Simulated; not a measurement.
## Single-point calculation, with input and output: TaN

The run: single-point calculation of TaN (P3m1, 12 atoms in the cell). Method and program: DFT PBEsol, scalar-relativistic, plane waves, PAW, no spin polarisation.

The structure derives from an entry of the Crystallography Open Database. It belongs to a series of runs on one base structure; here: the crystal opened by -0.30 A across the cut. Figures and captions count atoms from 1; the log counts them from 0 in places.

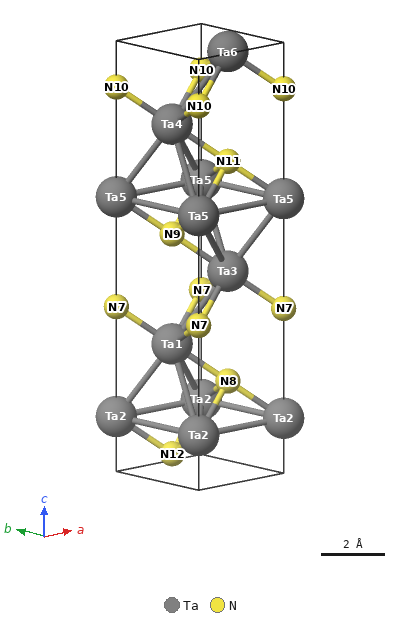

*The input geometry (ball-and-stick view of the cell of the calculation, set on other vectors, seen at an oblique angle; atoms are numbered from 1 in the order of the input).*

Results in brief

- outcome: converged
- space group (tolerance 0.01 Å): P3m1 (156)
- electrons treated: 108
- free energy: −61121.8504 eV
- Fermi energy: 22.324 eV
- gap on the k-point mesh: none (metallic)
- pressure: 9.52 GPa
- largest force (length of the vector): 2.850 eV/Å
- hardware: 2 threads of Intel Xeon (Granite Rapids), 176 GiB of memory available, shared host
- wall time: 75 s (CPU time 2.4 min)
- peak memory: 1.2 GiB

Spin–orbit coupling is left out, which matters for Ta. The cell is under a pressure of 9.5 GPa at this level, so it is not at its volume of zero pressure.

Input
```yaml
crystal:
  lattice:
    - [2.1878447038, -2.1878447038, 0.0]
    - [2.1878447038, 0.0, -2.1878447038]
    - [8.5781737345, 8.5781737345, 8.5781737345]
  atoms:
    - { symbol: Ta, position: [0.6666666667, 0.6666666667, 0.2975558163] }
    - { symbol: Ta, position: [0.0, 0.0, 0.1275239213] }
    - { symbol: Ta, position: [0.3333333333, 0.3333333333, 0.4675877113] }
    - { symbol: Ta, position: [0.6666666667, 0.6666666667, 0.8076515013] }
    - { symbol: Ta, position: [1.0, 1.0, 0.6376196063] }
    - { symbol: Ta, position: [0.3333333333, 0.3333333333, 0.9776833964] }
    - { symbol: "N", position: [1.0, 0.0, 0.3825717638] }
    - { symbol: "N", position: [0.3333333333, 0.3333333333, 0.2125398688] }
    - { symbol: "N", position: [0.6666666667, 0.6666666667, 0.5526036588] }
    - { symbol: "N", position: [1.0, 1.0, 0.8926674488] }
    - { symbol: "N", position: [0.3333333333, 0.3333333333, 0.7226355538] }
    - { symbol: "N", position: [0.6666666667, 0.6666666667, 0.0425079738] }
basis:
  ecutwfc: 420
kpoints:
  mp_grid: { grid: [22, 22, 4] }
hamiltonian:
  xc: pbesol
scf:
  occupations: { method: gaussian, width: 0.15 }
output:
  forces: true
  stress: true
  eigenvalues: true
  write_density: true
  write_potential: true
  elf: true
  volumetric_format: npy
```

Launched with:
```bash
dft run input.yaml --threads 2 --pin off --max-ram 5120MiB --backend cpu --events-out ev --progress --plain --runs-dir out
```

What the program printed
```
Engine: dft, x86_64-unknown-linux-gnu
Pseudopotentials: kind: paw
Pseudopotential: Ta, paw, valence charge 13, recommended cutoff 420 eV (normal), Ta.paw
Pseudopotential: N, paw, valence charge 5, recommended cutoff 420 eV (normal), N.paw
Functional definition: PBEsol
  exchange = pbesol_x
  correlation = pbesol_c
Crystal: 12 atoms, lattice volume = 123.183 Å³
Basis set: ecut = 420 eV, 2401 PW (Γ), exchange–correlation on 48×48×200 points (8 copies of the dense FFT grid, shifted against one another)
Bands: 66, of which v1, the nominal top of the filled ones, is band 54 counted from 1 (53 counted from 0)
Symmetry: 6 space group operations
Space group: P3m1 (ITA 156), of the structure as read, at distance tolerance 5.0e-5 Å
k-points: 196 of 1936 (time reversal used)
Non-local potential: Ta, projectors of the file, l = 0: 3, l = 1: 2, l = 2: 2, l = 3: 1
Non-local potential: N, projectors of the file, l = 0: 2, l = 1: 2, l = 2: 1
PAW form: soft (Blöchl's): semilocal exchange-correlation on the pseudo side does not see the compensation charge
PAW frozen core: Ta, regenerated for the run's functional, and the local potential with it (the file was generated under x = pbe(κ = 0.804, μ = 0.2195149727645171), c = pbe(β = 0.06672455060314922))
PAW frozen core: N, regenerated for the run's functional, and the local potential with it (the file was generated under x = pbe(κ = 0.804, μ = 0.2195149727645171), c = pbe(β = 0.06672455060314922))
PAW one-centre angular grid: Ta, 590 points (default); XC on 64 Gauss nodes
PAW one-centre angular grid: N, 110 points (default); XC on 64 Gauss nodes
Initial density: superposition of atomic densities (neutral atoms: chi_scale 0, normalization atom), corrected by the library's trained network
Initial wavefunctions: pseudopotential atomic-orbital guess
Functional: x = pbesol(κ = 0.804, μ = 0.12345679012345678), c = pbesol(β = 0.046)
SCF iter   1: F=—  HF=-61121.949963 eV  |F-HF|=—  |Δ(HF+E_count)|=         —  Δρ=1.60e-2  dr2=1.41e0  ethr=1.77e-3  ⟨swp⟩=5.3  Hψ=49091  notcnv=0
preconditioner: auto → Kerker (q_TF=auto, 2.669 Å⁻¹)  [metal: Δε(μ)=0.007 eV  Ē_g=9.851 eV  σ=0.150 eV  W_gap=0.03  n_scr=54 (ndim 8)  ℏωp=25.9 eV  f_vac=0.000  D(μ)=4.61/eV (n_scr^D=42)]
SCF iter   2: F=—  HF=-61121.858505 eV  |F-HF|=—  |Δ(HF+E_count)|=   9.15e-2  Δρ=3.13e-3  dr2=2.01e-1  ethr=1.30e-3  ⟨swp⟩=1.1  Hψ=14913  notcnv=0  defer=5
SCF iter   3: F=—  HF=-61121.851979 eV  |F-HF|=—  |Δ(HF+E_count)|=   6.53e-3  Δρ=1.66e-3  dr2=2.83e-2  ethr=1.86e-4  ⟨swp⟩=1.0  Hψ=12126  notcnv=0  defer=5
SCF iter   4: F=—  HF=-61121.850689 eV  |F-HF|=—  |Δ(HF+E_count)|=   1.29e-3  Δρ=8.91e-4  dr2=1.60e-3  ethr=2.62e-5  ⟨swp⟩=1.9  Hψ=13809  notcnv=0  defer=5
SCF iter   5: F=—  HF=-61121.850395 eV  |F-HF|=—  |Δ(HF+E_count)|=   2.94e-4  Δρ=2.05e-4  dr2=1.13e-4  ethr=1.48e-6  ⟨swp⟩=2.0  Hψ=17633  notcnv=0  defer=5
SCF iter   6: F=—  HF=-61121.850385 eV  |F-HF|=—  |Δ(HF+E_count)|=   9.87e-6  Δρ=5.60e-5  dr2=1.08e-5  ethr=1.05e-7  ⟨swp⟩=2.3  Hψ=17622  notcnv=0  defer=5
SCF iter   7: F=—  HF=-61121.850387 eV  |F-HF|=—  |Δ(HF+E_count)|=   1.99e-6  Δρ=2.28e-5  dr2=9.01e-7  ethr=1.00e-8  ⟨swp⟩=2.0  Hψ=18021  notcnv=0  defer=22
SCF iter   8: F=—  HF=-61121.850387 eV  |F-HF|=—  |Δ(HF+E_count)|=   1.22e-7  Δρ=8.96e-6  dr2=1.29e-7  ethr=9.26e-11  ⟨swp⟩=15.6  Hψ=93844  notcnv=0
SCF iter   9: F=-61121.850387 eV  HF=-61121.850387 eV  |F-HF|=1.88e-9  |Δ(HF+E_count)|=   2.79e-8  Δρ=1.27e-6  dr2=2.69e-9  ethr=9.26e-11  ⟨swp⟩=8.2  Hψ=77394  notcnv=0
SCF 1 converged in 9 iterations: F = -61121.850387 eV  dr2 = 2.69e-9
  greatest PAW one-centre occupation: 1.000 electrons in one spin orbital (limit 2), on the Ta atom at site 5 (counted from 0), in its partial waves of l = 0
```

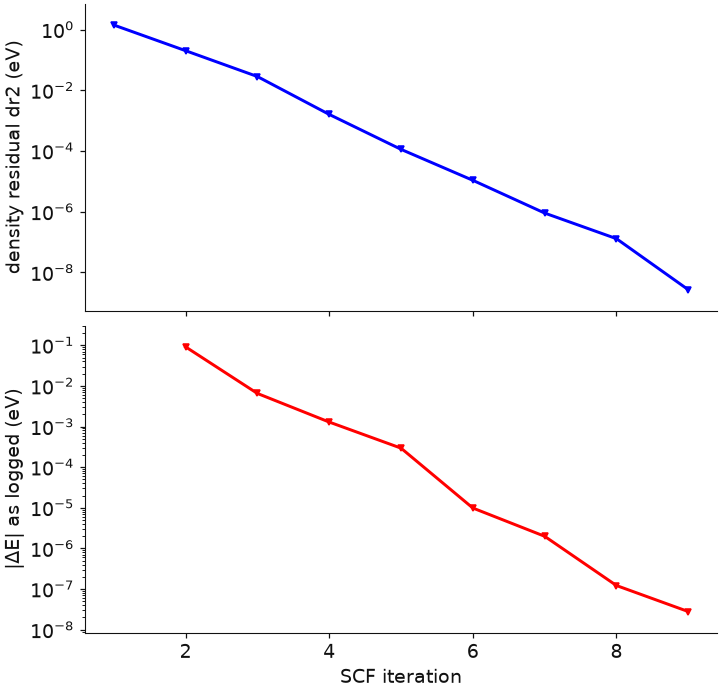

*Convergence of the self-consistent field: density residual dr2 and size of the energy change against the SCF iteration.*

The residual falls at every step.

```
SCF converged after 9 iterations
Free energy (F): -61121.850387 eV
Harris-Foulkes:  -61121.850387 eV  (|F-HF|=1.88e-9)
Internal energy: -61121.799047 eV  (E = F + TS)
E sigma→0 (E₀):  -61121.824717 eV
Entropy (-TS):   -0.051340 eV (-4.278 meV/atom)
Fermi energy:    22.323512 eV
--- Per-component energies (eV) ---
  E_band       = -199.379200
  E_kinetic    = 3021.088647
  E_local      = -3470.631561  (includes V_loc(G=0)·N_el)
  E_nonlocal   = 380.550346
  E_hartree    = 1190.744190
  E_xc         = -1673.839313
  E_vxc        = -1698.537286  (∫ρ·V_xc dr)
  E_paw        = -50375.552207  (= ΣΔE_a)
  E_vpaw       = -813.339604  (= ΣTr[D̂ρ^β])
  E_aug_tail   = 0.001436  (compensation charges beyond the density's cutoff)
  E_ewald      = -10195.611057
  E_core_change = 1.450472  (= ΣΔE_core)
  E_smearing   = -0.051340  (= −TS)
  E_closure    = -0.000000  (closes the sum)
  Σ components = -61121.850387   (vs F -61121.850387, Δ=0.00e0)
--- Forces (eV/Å), atoms counted from 1 ---
  atom   1  Ta     0.37786344     0.37786344     0.37786344
  atom   2  Ta     0.59773411     0.59773411     0.59773411
  atom   3  Ta    -0.00556067    -0.00556067    -0.00556067
  atom   4  Ta    -0.30382292    -0.30382292    -0.30382292
  atom   5  Ta     0.01874431     0.01874431     0.01874431
  atom   6  Ta    -1.64545723    -1.64545723    -1.64545723
  atom   7  N      0.00951909     0.00951909     0.00951909
  atom   8  N     -0.01587227    -0.01587227    -0.01587227
  atom   9  N     -0.01298356    -0.01298356    -0.01298356
  atom  10  N     -0.36224991    -0.36224991    -0.36224991
  atom  11  N     -0.11000971    -0.11000971    -0.11000971
  atom  12  N      1.45209689     1.45209689     1.45209689
  max |Σ_I F_I| component: 1.56e-6 eV/Å
--- Stress (GPa, compression-positive) ---
        9.515864       1.111945       1.111945
        1.111945       9.515864       1.111945
        1.111945       1.111945       9.515864
  P = ⅓ Tr σ = 9.5159 GPa (95.159 kbar)
--- Band table (eV; the first three rows and the last of 196) ---
  k-point 0: bands = ["-47.0667", "-47.0365", "-46.9976", "-46.9158", "-46.8787", "-46.7915", "-14.2407", "-14.0546", "-13.9281", "-13.5157", "-13.4549", "-13.3910", "-13.3910", "-13.3516", "-13.3516", "-13.3291", "-13.3291", "-13.3100", "-13.3100", "-13.2362", "-13.2362", "-13.1642", "-13.1642", "-13.1173", "3.1811", "3.8580", "4.1359", "5.4684", "5.6847", "6.6131", "11.6516", "12.9891", "13.3492", "13.9043", "13.9043", "14.9139", "14.9139", "15.2840", "15.2840", "16.0151", "16.3665", "16.6277", "16.6277", "17.0029", "17.0029", "18.4709", "18.4709", "18.5050", "19.9088", "19.9088", "20.3611", "20.7622", "20.7622", "20.8332", "21.1444", "21.1444", "21.2541", "22.2483", "22.4350", "22.4350", "22.5653", "22.8698", "22.8698", "23.2131", "23.2131", "24.1194"]
  k-point 1: bands = ["-47.0667", "-47.0365", "-46.9976", "-46.9158", "-46.8787", "-46.7915", "-14.2279", "-14.1027", "-13.8638", "-13.5999", "-13.3930", "-13.3909", "-13.3909", "-13.3523", "-13.3523", "-13.3276", "-13.3276", "-13.3109", "-13.3109", "-13.2362", "-13.2362", "-13.1642", "-13.1642", "-13.1240", "3.2067", "3.7087", "4.3545", "5.1625", "5.9699", "6.5363", "11.7485", "12.5761", "13.8527", "13.9077", "13.9077", "14.8432", "14.8432", "15.3849", "15.4397", "15.4397", "16.3080", "16.3080", "16.9871", "17.3590", "17.3590", "18.2843", "18.3092", "18.3092", "19.9566", "19.9566", "20.4020", "20.5905", "20.5905", "20.8381", "21.3040", "21.4061", "21.4061", "21.9549", "22.4464", "22.4464", "22.6528", "22.6528", "22.9641", "23.5719", "23.5719", "23.8981"]
  k-point 2: bands = ["-47.0666", "-47.0365", "-46.9976", "-46.9159", "-46.8787", "-46.7915", "-14.2060", "-14.1465", "-13.7895", "-13.6793", "-13.3909", "-13.3909", "-13.3584", "-13.3530", "-13.3530", "-13.3261", "-13.3261", "-13.3120", "-13.3120", "-13.2361", "-13.2361", "-13.1642", "-13.1642", "-13.1316", "3.2395", "3.6065", "4.6154", "4.8716", "6.2204", "6.3822", "11.9229", "12.2528", "13.9111", "13.9111", "14.4132", "14.7788", "14.7934", "14.7934", "15.6400", "15.6400", "16.0338", "16.0338", "17.5731", "17.7265", "17.7265", "17.8531", "18.0265", "18.0265", "20.0126", "20.0126", "20.4379", "20.4668", "20.4668", "20.8436", "21.3839", "21.7268", "21.7268", "21.7529", "22.0863", "22.0863", "23.0264", "23.0264", "23.3071", "23.3071", "23.4321", "23.7240"]
  k-point 195: bands = ["-47.0054", "-46.9998", "-46.9549", "-46.8678", "-46.8001", "-46.7783", "-14.0516", "-13.9944", "-13.9798", "-13.9604", "-13.9367", "-13.9177", "-13.8154", "-13.7900", "-13.7622", "-13.7401", "-13.6877", "-13.6460", "-13.5231", "-13.4979", "-13.4523", "-13.3980", "-13.3086", "-13.2659", "5.0369", "5.5720", "5.6263", "5.6731", "5.7273", "5.7644", "13.2981", "13.4952", "13.6076", "13.6912", "13.8772", "13.9389", "14.9944", "15.2188", "15.3324", "15.3704", "15.4042", "15.4182", "15.4240", "15.5103", "15.5315", "15.5404", "15.6162", "15.7619", "20.7505", "21.3318", "21.4719", "21.5098", "21.9701", "22.2290", "22.8210", "23.0035", "23.3046", "23.3560", "23.5346", "23.8226", "24.9154", "24.9411", "25.2574", "25.4757", "25.6543", "25.8317"]
```

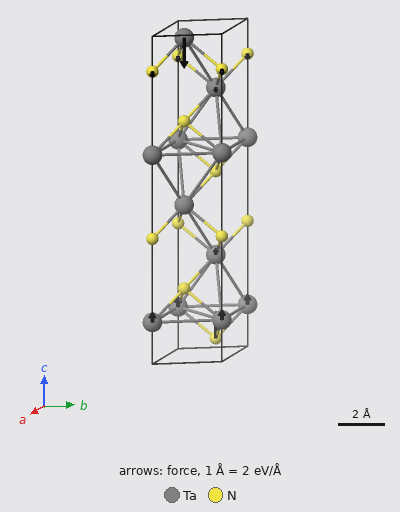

*Forces on the atoms as black arrows (ball-and-stick view of the cell of the calculation, set on other vectors, seen slightly off an axis); the smallest are left out.*

The largest act on Ta6 (2.85 eV/Å); N12 (2.52 eV/Å); Ta2 (1.04 eV/Å). Atoms are counted from 1 in the order of the input and aren't labelled in the picture. The geometry is not a stationary point of this energy.

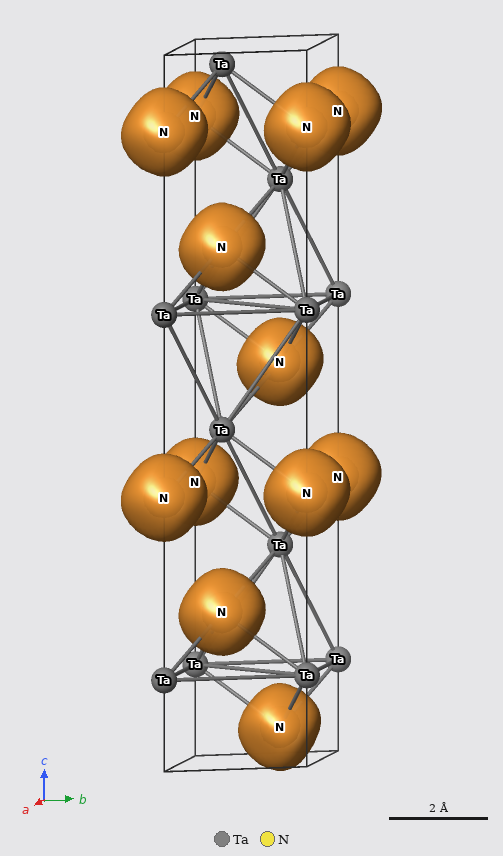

*Isosurface of the electron localisation function at 0.65 (orange), seen slightly off an axis. Core shells and regions of very low density are left out. Sticks mark near contacts. The outline is the cell set on symmetry axes.*

Profiles from the grid: Ta–N (2.03 Å): the ELF peaks at about 0.80 in the valence shell of N, 0.6 Å from its nucleus, and drops to about 0.20 between the two atoms; a polar contact without a shared pair, in a metal. Ta–Ta (2.85 Å): the ELF is about 0.25 at the midpoint; no localised pair between them. The fields are those of the smooth PAW valence density.

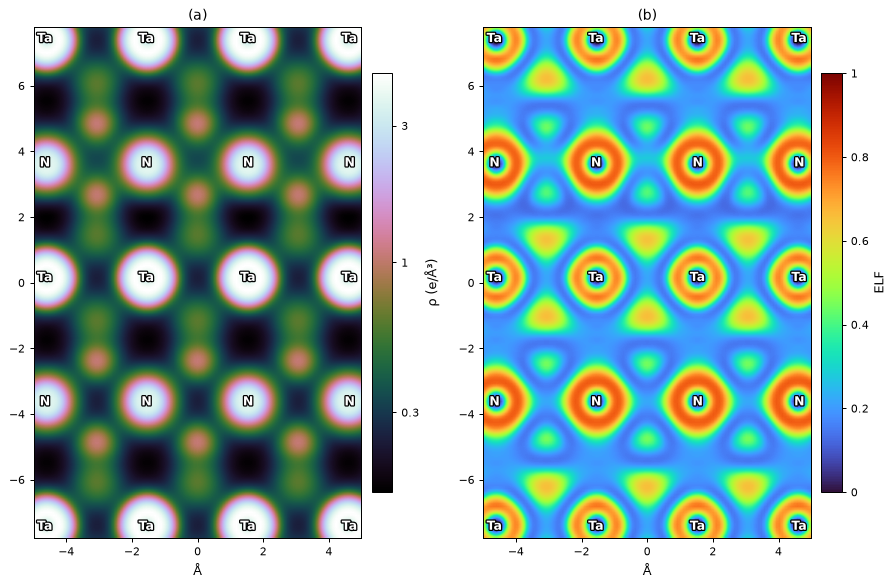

*(a) valence charge density (pseudo); (b) electron localisation function on the (100) plane of the conventional cell.*

Ta–Ta (3.09 Å): the density is about 0.24 e/Å³ at the midpoint; the ELF is about 0.20 at the midpoint (no shared electron pair). Away from the nuclei the density in this plane falls to 0.16 e/Å³ at its lowest. The strong features right at Ta lie inside the PAW spheres (semicore, d or f shells) and say nothing about bonding.
